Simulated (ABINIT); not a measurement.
**Run report: InSe, geometry relaxation (part 4 of 4)**

InSe (R3m, 4 atoms in the cell); Kohn-Sham DFT of a periodic cell, PBEsol, JTH PAW PBE v2.0 (ABINIT 10.8.3); cutoff 598.65 eV, 4×4×4 k-mesh, fermi-dirac of 0.05 eV. The structure derives from an entry of the Crystallography Open Database. The run did not end well.

Geometry of the input (Å; fractional positions):
```
2.0000  1.1547  8.4400
-2.0000  1.1547  8.4400
0.0000  -2.3094  8.4400
In 0.8886  0.8886  0.8886
In 0.0000  0.0000  0.0000
Se 0.1719  0.1719  0.1719
Se 0.3835  0.3835  0.3835
```

### Trajectory as extended XYZ (Å, eV, eV/Å), 8 frames, from step=0 to step=7
```
4
Lattice="2.0000 1.1547 8.4400 -2.0000 1.1547 8.4400 0.0000 -2.3094 8.4400" Properties=species:S:1:pos:R:3:forces:R:3 step=0 energy=-3682.03615
In    0.0000    0.0000   22.4994    0.0000   0.0000   0.3004
In    0.0000    0.0000    0.0000    0.0000   0.0000  -0.2830
Se    0.0000    0.0000    4.3525    0.0000   0.0000  -0.1055
Se    0.0000    0.0000    9.7102    0.0000   0.0000   0.0881
4
Lattice="2.0018 1.1558 8.4353 -2.0018 1.1558 8.4353 0.0000 -2.3115 8.4353" Properties=species:S:1:pos:R:3:forces:R:3 step=1 energy=-3682.00896
In    0.0000    0.0000   22.5430    0.0000   0.0000  -0.7498
In    0.0000    0.0000   -0.0528    0.0000   0.0000   0.7234
Se    0.0000    0.0000    4.3304    0.0000   0.0000   0.3860
Se    0.0000    0.0000    9.7213    0.0000   0.0000  -0.3596
4
Lattice="2.0002 1.1548 8.4394 -2.0002 1.1548 8.4394 0.0000 -2.3096 8.4394" Properties=species:S:1:pos:R:3:forces:R:3 step=2 energy=-3682.03881
In    0.0000    0.0000   22.5026    0.0000   0.0000   0.2203
In    0.0000    0.0000   -0.0045    0.0000   0.0000  -0.2075
Se    0.0000    0.0000    4.3510    0.0000   0.0000  -0.0663
Se    0.0000    0.0000    9.7104    0.0000   0.0000   0.0534
4
Lattice="2.0003 1.1549 8.4391 -2.0003 1.1549 8.4391 0.0000 -2.3098 8.4391" Properties=species:S:1:pos:R:3:forces:R:3 step=3 energy=-3682.03995
In    0.0000    0.0000   22.5044    0.0000   0.0000   0.1749
In    0.0000    0.0000   -0.0070    0.0000   0.0000  -0.1645
Se    0.0000    0.0000    4.3502    0.0000   0.0000  -0.0445
Se    0.0000    0.0000    9.7105    0.0000   0.0000   0.0341
4
Lattice="2.0009 1.1552 8.4371 -2.0009 1.1552 8.4371 0.0000 -2.3105 8.4371" Properties=species:S:1:pos:R:3:forces:R:3 step=4 energy=-3682.04206
In    0.0000    0.0000   22.5104    0.0000   0.0000  -0.0048
In    0.0000    0.0000   -0.0173    0.0000   0.0000   0.0042
Se    0.0000    0.0000    4.3486    0.0000   0.0000   0.0326
Se    0.0000    0.0000    9.7081    0.0000   0.0000  -0.0320
4
Lattice="2.0011 1.1553 8.4364 -2.0011 1.1553 8.4364 0.0000 -2.3107 8.4364" Properties=species:S:1:pos:R:3:forces:R:3 step=5 energy=-3682.04222
In    0.0000    0.0000   22.5094    0.0000   0.0000  -0.0112
In    0.0000    0.0000   -0.0182    0.0000   0.0000   0.0104
Se    0.0000    0.0000    4.3498    0.0000   0.0000   0.0287
Se    0.0000    0.0000    9.7057    0.0000   0.0000  -0.0279
4
Lattice="2.0034 1.1567 8.4306 -2.0034 1.1567 8.4306 0.0000 -2.3134 8.4306" Properties=species:S:1:pos:R:3:forces:R:3 step=6 energy=-3682.04311
In    0.0000    0.0000   22.4975    0.0000   0.0000  -0.0258
In    0.0000    0.0000   -0.0216    0.0000   0.0000   0.0235
Se    0.0000    0.0000    4.3569    0.0000   0.0000  -0.0072
Se    0.0000    0.0000    9.6886    0.0000   0.0000   0.0096
4
Lattice="2.0061 1.1582 8.4256 -2.0061 1.1582 8.4256 0.0000 -2.3164 8.4256" Properties=species:S:1:pos:R:3:forces:R:3 step=7 energy=-3682.04377
In    0.0000    0.0000   22.4840    0.0000   0.0000  -0.0273
In    0.0000    0.0000   -0.0219    0.0000   0.0000   0.0309
Se    0.0000    0.0000    4.3580    0.0000   0.0000  -0.0187
Se    0.0000    0.0000    9.6796    0.0000   0.0000   0.0150
```

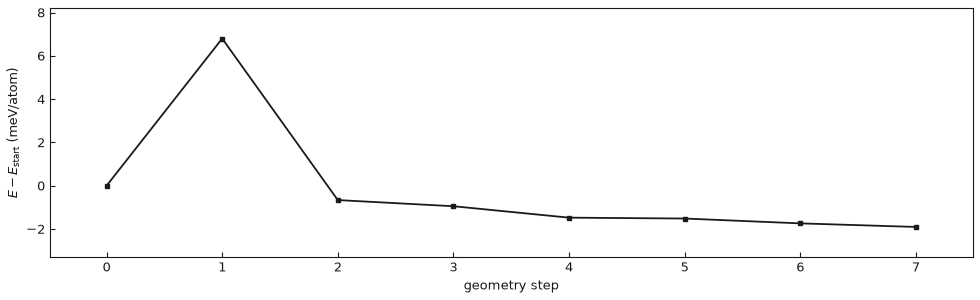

**Figure 1.** Progress of the relaxation, step by step (steps are counted from 0).

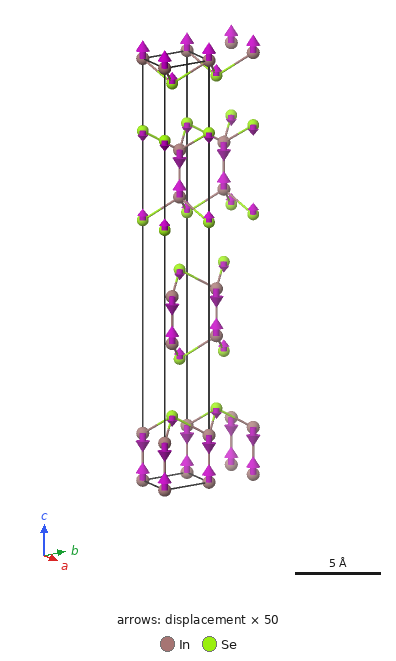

**Figure 2.** The starting structure with the displacements (without the part carried along by the change of the cell) as pink arrows, magnified 50 times (ball-and-stick view of the cell 3 times as large as that of the calculation, set on its symmetry axes, repeated 1 × 2 × 1, seen slightly off an axis). The run was cut off at its time limit before it had confirmed the relaxation, so the last structure need not be the relaxed one. After 7 geometry steps the energy has fallen by 1.9 meV per atom. Largest force component: 0.3 eV/Å at the start, 0.031 eV/Å at the end. The atom that moves furthest relative to the cell is In1 (0.023 Å). Largest moves by element: In 0.023 Å, Se 0.014 Å. Cell: a = b 4.000 → 4.012 Å (+0.3 %), c 25.320 → 25.277 Å (−0.2 %). Volume +0.4 %. Among the contacts that change: In1–In2 2.821 → 2.771 Å, In1–Se3 2.634 → 2.644 Å, In2–Se4 2.636 → 2.645 Å. The space group stays R3m (No. 160). (Atoms are counted from 1 in the order of the input.)

### Outcome

```json
{"quantity": "outcome", "value": "stopped at the time limit"}
{"quantity": "space group (tolerance 0.01 Å)", "value": "R3m (160)"}
{"quantity": "electrons treated", "value": "38"}
{"quantity": "free energy", "value": "−3682.0438 eV"}
{"quantity": "Fermi energy", "value": "2.203 eV"}
{"quantity": "gap on the k-point mesh", "value": "0.35 eV"}
{"quantity": "pressure", "value": "0.23 GPa"}
{"quantity": "final volume", "value": "117.46 Å³"}
{"quantity": "largest force (length of the vector) at the end", "value": "0.031 eV/Å"}
{"quantity": "final cell", "value": "a = 8.738 Å, b = 8.738 Å, c = 8.738 Å, α = 26.54°, β = 26.54°, γ = 26.54°"}
{"quantity": "hardware", "value": "1 thread of AMD EPYC (Zen 3), 192 GiB of memory available, shared host"}
{"quantity": "wall time", "value": "36 min"}
{"quantity": "peak memory", "value": "0.58 GiB"}
```

### What went wrong

The run was cut off by its time limit, so the output is incomplete.
